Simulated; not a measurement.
```
CELL_PARAMETERS angstrom
0.00000 -2.72525 -2.72525
0.00000 2.72525 -2.72525
5.23248 0.00000 0.00000
ATOMIC_POSITIONS crystal
Ga 0.50000 0.50000 0.50000
Ga 0.00000 0.00000 0.00000
P 0.50000 0.00000 0.75000
P 0.00000 0.50000 0.25000
```

Space group I-4m2; computed pressure about 6 GPa in this cell.

Computed with Kohn-Sham DFT of a periodic cell, PBE, built-in PAW.

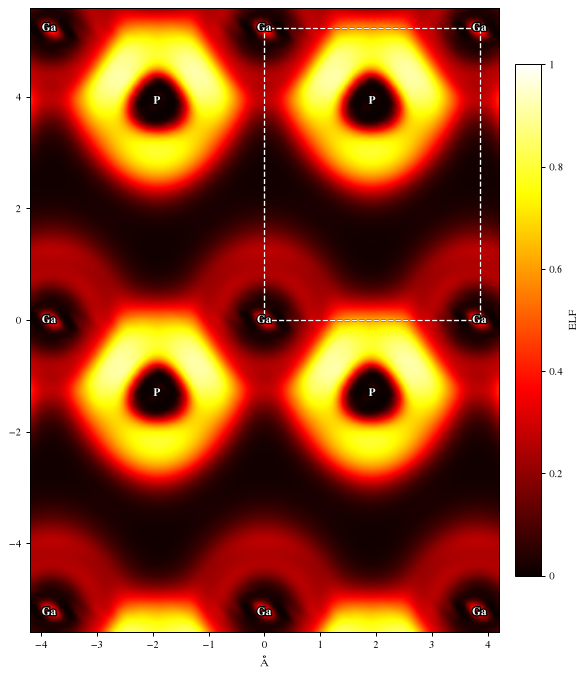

GaP. ELF on the (010) plane of the conventional cell.

Question: What does the map show?

Answer: Atoms in the plane: Ga and P. Ga–P (2.33 Å): the ELF peaks at about 0.90 in the valence shell of P, 0.9 Å from its nucleus, and is about 0.75 at the midpoint. The features right at Ga lie inside the PAW spheres, where the map follows smoothed inner orbitals and isn't to be read closely.

Time and hardware: the PBE relaxation behind this (2 atoms in its input) took 2.1 s of wall time on 2 threads of Arm Neoverse V2, with a peak memory of 0.34 GiB. The host was shared with other jobs. The program was a development build.
